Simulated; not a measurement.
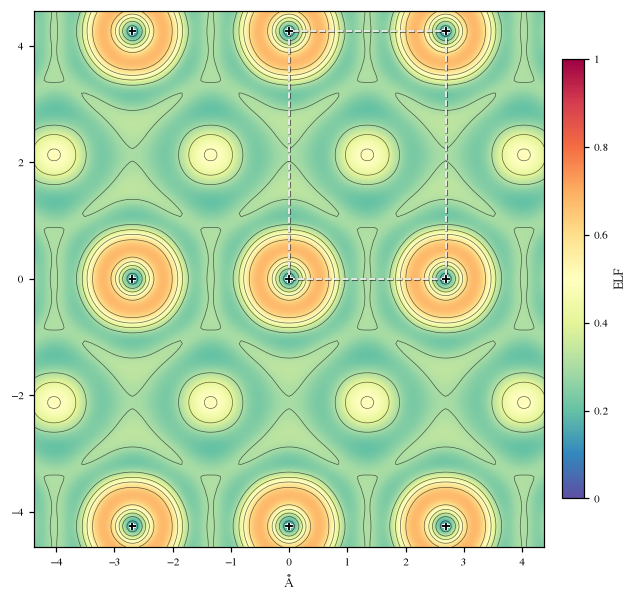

The electron localisation function on a plane through atoms (crosses mark nuclei in the plane).

Theory: DFT PBEsol, scalar-relativistic, plane waves, PAW.

Candidates:
A. Ru, a = 2.69 Å, b = 2.69 Å, c = 4.25 Å, α = 90.00°, β = 90.00°, γ = 120.00°. Space group P6₃/mmc; computed without spin polarisation.
B. Ti₈C₅, a = 6.07 Å, b = 6.07 Å, c = 14.75 Å, α = 90.00°, β = 90.00°, γ = 120.00°. Space group R-3m; a cell that goes back to a database of computed crystals (as listed there, or changed since), not necessarily the ambient phase; computed without spin polarisation.

**Which system is this?**

Candidate A: Ru on the (100) plane of the conventional cell, which holds Ru. Ru–Ru (2.69 Å): the ELF is about 0.30 at the midpoint.

Cost: of two timed runs behind this (inputs of 2 to 13 atoms), the shorter took 41 s of wall time and the longer 52 s, on 1 to 4 threads of Arm Neoverse N1 or Arm Neoverse V2. The hosts were shared, so the times are rough. The program was a development build.
